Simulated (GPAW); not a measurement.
# TmCd (Pm-3m) in GPAW: convergence with k mesh

Aim: find how far k mesh must go before the results for TmCd settle, at PBE. This setting moves, with any that are tied to it; all else stays.

Everything below comes from runs of GPAW 26.7.0. Logs are shortened: lines on timing, memory, paths and dates and some standing lists are left out, and cuts for length are marked. The log counts tension as positive stress, the text compression.

### Step 1. The structure

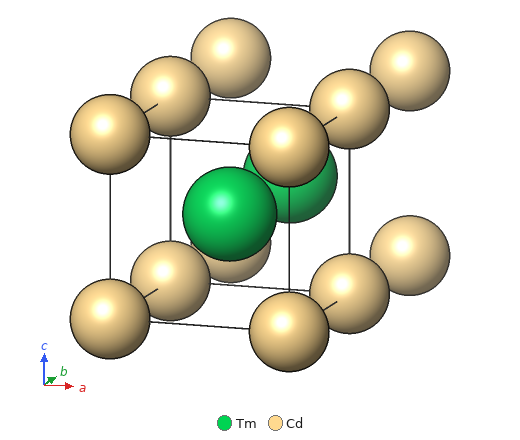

The structure, seen slightly off an axis (thulium green, cadmium orange).

### Step 2. With k mesh 2 × 2 × 2

Input file run.py:

```python
from ase.dft.bandgap import bandgap
from ase.io import read, write
from ase.units import GPa
from gpaw import GPAW, PW

atoms = read('POSCAR')
atoms.set_initial_magnetic_moments([2.0, 0.0])

calc = GPAW(mode=PW(800),
            xc='PBE',
            kpts={'size': (2, 2, 2), 'gamma': True},
            occupations={'name': 'fermi-dirac', 'width': 0.05},
            nbands=32,
            convergence={'density': 1e-05, 'energy': 1e-05},
            maxiter=100,
            txt='gpaw.txt')
atoms.calc = calc
energy = atoms.get_potential_energy()
forces = atoms.get_forces()
stress = atoms.get_stress()
calc.write('gs.gpw')
write('result.traj', atoms)
print(f'Energy: {energy:.6f} eV')
print('Forces (eV/A):')
print(forces.round(4))
print('Stress (GPa):', (stress / GPa).round(3))
print('Moments:', calc.get_magnetic_moments().round(3))
print('Fermi level:', round(calc.get_fermi_level(), 4), 'eV')
print(f'Gap: {bandgap(calc)[0]:.4f} eV, direct: {bandgap(calc, direct=True)[0]:.4f} eV')
```

Input file POSCAR:

```
TmCd
1.0
    3.6450000000      0.0000000000      0.0000000000
    0.0000000000      3.6450000000      0.0000000000
    0.0000000000      0.0000000000      3.6450000000
Tm Cd
1 1
Direct
    0.5000000000      0.5000000000      0.5000000000
    0.0000000000      0.0000000000      0.0000000000
```

Potentials or basis: GPAW PAW data sets (gpaw-data 1.2.1), pw.

Started as:

```bash
OMP_NUM_THREADS=1 python run.py
```

Wall time 46 s (1 thread of Arm Neoverse V1, shared host); peak memory 0.19 GiB.

Results:

```yaml
Free_energy: -3.4259 eV
Pressure: 5.3 GPa
Band_gap_on_the_k_mesh: none (metal or under the smearing width)
Net_moment: 1.64 μB per cell
Site_moments: Tm +1.27; Cd +0.03 μB
```

### Step 3. With k mesh 3 × 3 × 3

Changes to run.py since step 2:

```diff
@@ -10,3 +10,3 @@
             xc='PBE',
-            kpts={'size': (2, 2, 2), 'gamma': True},
+            kpts={'size': (3, 3, 3), 'gamma': True},
             occupations={'name': 'fermi-dirac', 'width': 0.05},
```

POSCAR is that of step 2.

Potentials or basis: GPAW PAW data sets (gpaw-data 1.2.1), pw.

Started as:

```bash
OMP_NUM_THREADS=1 python run.py
```

Run time: 34 s. Hardware: 1 thread of Arm Neoverse V1, shared host; peak memory 0.19 GiB.

Results:

* Free energy: -3.0027 eV
* Pressure: 4.9 GPa
* Band gap on the k mesh: none (metal or under the smearing width)
* Net moment: 1.51 μB per cell
* Site moments: Tm +1.35; Cd +0.02 μB

### Step 4. With k mesh 4 × 4 × 4

Changes to run.py since step 3:

```diff
@@ -10,3 +10,3 @@
             xc='PBE',
-            kpts={'size': (3, 3, 3), 'gamma': True},
+            kpts={'size': (4, 4, 4), 'gamma': True},
             occupations={'name': 'fermi-dirac', 'width': 0.05},
```

POSCAR is that of step 3.

Started as:

```bash
OMP_NUM_THREADS=1 python run.py
```

Run time: 69 s. Hardware: 1 thread of Arm Neoverse V1, shared host; peak memory 0.21 GiB.

The run converged. Its results:

- Free energy: -3.1201 eV
- Pressure: 6.3 GPa
- Band gap on the k mesh: none (metal or under the smearing width)
- Net moment: 1.10 μB per cell
- Site moments: Tm +1.17; Cd -0.01 μB

### Step 5. With k mesh 5 × 5 × 5

Changes to run.py since step 4:

```diff
@@ -10,3 +10,3 @@
             xc='PBE',
-            kpts={'size': (4, 4, 4), 'gamma': True},
+            kpts={'size': (5, 5, 5), 'gamma': True},
             occupations={'name': 'fermi-dirac', 'width': 0.05},
```

POSCAR is that of step 4.

Started as:

```bash
OMP_NUM_THREADS=1 python run.py
```

It took 68 s on 1 thread of Arm Neoverse V1, shared host; peak memory 0.21 GiB.

The run converged. Its results:

* Free energy: -3.3059 eV
* Pressure: 6.2 GPa
* Band gap on the k mesh: none (metal or under the smearing width)
* Net moment: 1.24 μB per cell
* Site moments: Tm +1.24; Cd -0.00 μB

### Step 6. With k mesh 6 × 6 × 6

Changes to run.py since step 5:

```diff
@@ -10,3 +10,3 @@
             xc='PBE',
-            kpts={'size': (5, 5, 5), 'gamma': True},
+            kpts={'size': (6, 6, 6), 'gamma': True},
             occupations={'name': 'fermi-dirac', 'width': 0.05},
```

POSCAR is that of step 5.

Potentials or basis: GPAW PAW data sets (gpaw-data 1.2.1), pw.

Started as:

```bash
OMP_NUM_THREADS=1 python run.py
```

It took 2.1 min on 1 thread of Arm Neoverse V1, shared host; peak memory 0.24 GiB.

Results (log left out):

```yaml
Free_energy: -3.2744 eV
Pressure: 6.1 GPa
Band_gap_on_the_k_mesh: none (metal or under the smearing width)
Net_moment: 1.25 μB per cell
Site_moments: Tm +1.25; Cd -0.00 μB
```

### Step 7. With k mesh 7 × 7 × 7

Changes to run.py since step 6:

```diff
@@ -10,3 +10,3 @@
             xc='PBE',
-            kpts={'size': (6, 6, 6), 'gamma': True},
+            kpts={'size': (7, 7, 7), 'gamma': True},
             occupations={'name': 'fermi-dirac', 'width': 0.05},
```

POSCAR is that of step 6.

Started as:

```bash
OMP_NUM_THREADS=1 python run.py
```

Wall time 1.9 min (1 thread of Arm Neoverse V1, shared host); peak memory 0.24 GiB.

It converged, with:

```yaml
Free_energy: -3.2560 eV
Pressure: 6.2 GPa
Band_gap_on_the_k_mesh: none (metal or under the smearing width)
Net_moment: 1.30 μB per cell
Site_moments: Tm +1.27; Cd +0.00 μB
```

### Step 8. With k mesh 8 × 8 × 8

Changes to run.py since step 7:

```diff
@@ -10,3 +10,3 @@
             xc='PBE',
-            kpts={'size': (7, 7, 7), 'gamma': True},
+            kpts={'size': (8, 8, 8), 'gamma': True},
             occupations={'name': 'fermi-dirac', 'width': 0.05},
```

POSCAR is that of step 7.

Started as:

```bash
OMP_NUM_THREADS=1 python run.py
```

Wall time 3.2 min (1 thread of Arm Neoverse V1, shared host); peak memory 0.29 GiB.

Results (log left out):

| Property | Result |
| --- | --- |
| Free energy | -3.2531 eV |
| Pressure | 6.2 GPa |
| Band gap on the k mesh | none (metal or under the smearing width) |
| Net moment | 1.26 μB per cell |
| Site moments | Tm +1.24; Cd -0.00 μB |

### Step 9. With k mesh 10 × 10 × 10

Changes to run.py since step 8:

```diff
@@ -10,3 +10,3 @@
             xc='PBE',
-            kpts={'size': (8, 8, 8), 'gamma': True},
+            kpts={'size': (10, 10, 10), 'gamma': True},
             occupations={'name': 'fermi-dirac', 'width': 0.05},
```

POSCAR is that of step 8.

Potentials or basis: GPAW PAW data sets (gpaw-data 1.2.1), pw.

Started as:

```bash
OMP_NUM_THREADS=1 python run.py
```

gpaw.txt:

```text
__  _  _
 | _ |_)|_||  |
 |__||  | ||/\| - 26.7.0

Input parameters:
  mode=PW(ecut=800.0),
  convergence={'density': 1e-05, 'energy': 1e-05},
  kpts=MonkhorstPack(size=(10, 10, 10), gamma=True),
  maxiter=100,
  nbands=32,
  occupations=Occupations(name='fermi-dirac', width=0.05),
  xc=XC(name='PBE')

Diagonalizing LCAO Hamiltonian
Converting LCAO to pw mode
   .--------.
  /|        |
 * |        |
 | |  Tm    |
 | .--------.
 |/        /
 Cd-------*

Atoms  # Å, Bohr magnetons
|   | symbol |        x |        y |        z |    initial magnetic moments |
|---|--------|----------|----------|----------|-----------------------------|
| 0 |     Tm | 1.822500 | 1.822500 | 1.822500 | ( 0.0000,  0.0000,  2.0000) |
| 1 |     Cd | 0.000000 | 0.000000 | 0.000000 | ( 0.0000,  0.0000,  0.0000) |

Unit cell  # Å
| periodic |        x |        y |        z |  lengths |    angles |
|----------|----------|----------|----------|----------|-----------|
|      yes | 3.645000 | 0.000000 | 0.000000 | 3.645000 | 90.000000 |
|      yes | 0.000000 | 3.645000 | 0.000000 | 3.645000 | 90.000000 |
|      yes | 0.000000 | 0.000000 | 3.645000 | 3.645000 | 90.000000 |

Number of symmetries: 48
Symmetry operations  # r_c * U_cc + t_c -> r_c
|    | kind |            matrix            |
|----|------|------------------------------|
|  0 |  E   |  1, 0, 0,  0, 1, 0,  0, 0, 1 |
|  1 |  σ   |  1, 0, 0,  0, 1, 0,  0, 0,-1 |
|  2 |  σ   |  1, 0, 0,  0, 0, 1,  0, 1, 0 |
|  3 |  C4  |  1, 0, 0,  0, 0, 1,  0,-1, 0 |
|  4 |  C4  |  1, 0, 0,  0, 0,-1,  0, 1, 0 |
|  5 |  σ   |  1, 0, 0,  0, 0,-1,  0,-1, 0 |
|  6 |  σ   |  1, 0, 0,  0,-1, 0,  0, 0, 1 |
|  7 |  C2  |  1, 0, 0,  0,-1, 0,  0, 0,-1 |
|  8 |  σ   |  0, 1, 0,  1, 0, 0,  0, 0, 1 |
|  9 |  C2  |  0, 1, 0,  1, 0, 0,  0, 0,-1 |
| 10 |  C3  |  0, 1, 0,  0, 0, 1,  1, 0, 0 |
[... 183 lines left out ...]
|iter:   9| |   -3.218347 | -2.57 | -1.31 |  +1.3165|
|iter:  10| |   -3.195050 | -3.46 | -1.76 |  +1.2750|
|iter:  11| |   -3.201940 | -4.11 | -2.17 |  +1.2608|
|iter:  12| |   -3.204006 | -4.56 | -2.20 |  +1.2431|
|iter:  13| |   -3.199066 | -3.94 | -2.19 |  +1.2277|
|iter:  14| |   -3.198574 | -5.40 | -2.28 |  +1.2306|
|iter:  15| |   -3.198823 | -5.07 | -2.50 |  +1.2365|
|iter:  16| |   -3.198889c| -6.51 | -3.17 |  +1.2355|
|iter:  17| |   -3.198968c| -6.79 | -3.44 |  +1.2335|
|iter:  18| |   -3.198987c| -8.02c| -4.15 |  +1.2331|
|iter:  19| |   -3.198988c| -8.43c| -4.44 |  +1.2329|
|iter:  20| |   -3.198979c| -8.69c| -4.49 |  +1.2323|
|iter:  21| |   -3.198982c| -8.08c| -4.92 |  +1.2323|
|iter:  22| |   -3.198982c| -9.29c| -5.80c|  +1.2323|

Converged in 22 steps
Energy contributions relative to reference atoms: (reference = -521361.312984)

Energy contributions:
  Kinetic:         -33.040971
  Coulomb:          32.945143
  Zero:              0.615972
  External:          0.000000
  Xc:               -3.652752
  Entropy:          -0.132751
  Spinorbit:         0.000000
  ----------------------------
  Free energy:      -3.265357
  Extrapolated:     -3.198982

dipole moment: (-12.178218, -12.178218, -12.178218)  # |e|*Ang

Total magnetic moment: (0.000000, 0.000000, 1.232260)

Local magnetic moments
|        x |        y |         z |
|----------|----------|-----------|
| 0.000000 | 0.000000 |  1.240280 |  # Tm   0
| 0.000000 | 0.000000 | -0.004098 |  # Cd   1

Fermi level: 8.515
Eigenvalues  # (at kpt = [0.000, 0.000, 0.000])
| band index |      eig [eV] | occ [0-1] |      eig [eV] | occ [0-1] |
|------------|---------------|-----------|---------------|-----------|
|          0 |       -41.691 |     1.000 |       -41.159 |     1.000 |
|        ... |               |           |               |           |
|          9 |         1.249 |     1.000 |         1.263 |     1.000 |
|         10 |         7.414 |     1.000 |         8.377 |     0.940 |
|         11 |         7.414 |     1.000 |         8.377 |     0.940 |
|         12 |         7.414 |     1.000 |         8.377 |     0.940 |
|         13 |         7.454 |     1.000 |         8.391 |     0.922 |
|         14 |         7.454 |     1.000 |         8.391 |     0.922 |
[... 8 lines left out ...]
|         23 |        14.218 |     0.000 |        14.351 |     0.000 |
|         24 |        14.218 |     0.000 |        14.351 |     0.000 |
|        ... |               |           |               |           |
|         31 |        28.248 |     0.000 |        28.289 |     0.000 |

No gap
No difference between direct/indirect transitions

Forces  # eV/Ang
|        x |        y |       z |
|----------|----------|---------|
| -0.00000 | -0.00000 | 0.00000 |  # Tm   0
|  0.00000 |  0.00000 | 0.00000 |  # Cd   1

Stress tensor  # eV/Ang^3
|         x |         y |         z |
|-----------|-----------|-----------|
| -0.038469 |  0.000000 |  0.000000 |
|  0.000000 | -0.038469 |  0.000000 |
|  0.000000 |  0.000000 | -0.038469 |

# Writing to gs.gpw (mode='')
```

Wall time 5.3 min (1 thread of Arm Neoverse V1, shared host); peak memory 0.36 GiB.

Results:

```
Free energy            : -3.2654 eV
Pressure               : 6.2 GPa
Band gap on the k mesh : none (metal or under the smearing width)
Net moment             : 1.23 μB per cell
Site moments           : Tm +1.24; Cd -0.00 μB
```

### Step 10. The series at a glance

| k mesh | energy less the tightest run, at zero smearing (meV/atom) | pressure (GPa) | largest site moment (μB) | SCF cycles | CPU time (s) | peak memory (GiB) |
| --- | --- | --- | --- | --- | --- | --- |
| 2 × 2 × 2 | -80.99 | 5.33 | 1.27 | 30 | 46 | 0.19 |
| 3 × 3 × 3 | 129.43 | 4.90 | 1.35 | 22 | 34 | 0.19 |
| 4 × 4 × 4 | 69.84 | 6.28 | 1.17 | 23 | 69 | 0.21 |
| 5 × 5 × 5 | -20.38 | 6.22 | 1.24 | 23 | 68 | 0.21 |
| 6 × 6 × 6 | -3.96 | 6.07 | 1.25 | 22 | 120 | 0.24 |
| 7 × 7 × 7 | 4.83 | 6.21 | 1.27 | 21 | 120 | 0.24 |
| 8 × 8 × 8 | 6.43 | 6.21 | 1.24 | 21 | 190 | 0.29 |
| 10 × 10 × 10 | 0.00 | 6.16 | 1.24 | 22 | 320 | 0.36 |

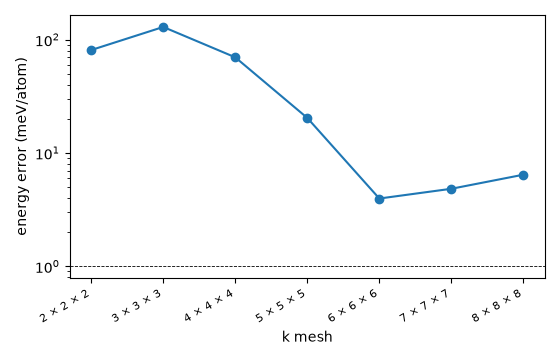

Size of the energy error against the tightest run, which is left out; errors under 0.01 meV/atom are drawn at 0.01, and the dashed line marks 1 meV/atom.

Against the tightest run, the pressure stays within 0.1 GPa from 5 × 5 × 5 on; the largest site moment stays within 0.02 μB from 8 × 8 × 8 on. Not settled before the last step: the energy (to 1 meV/atom). Meshes of other sizes hit other points, so gaps and Fermi surfaces needn't settle smoothly. The tightest run that finished is the yardstick and may itself not be fully converged.

Caveats: one-centre terms of the f shell are cut off; the magnetic or orbital state may not be the lowest; spin-orbit coupling is left out, which moves the levels of the heavy elements; without U or exact exchange the open f shell lies at the Fermi level, which spoils levels, moments and volumes.
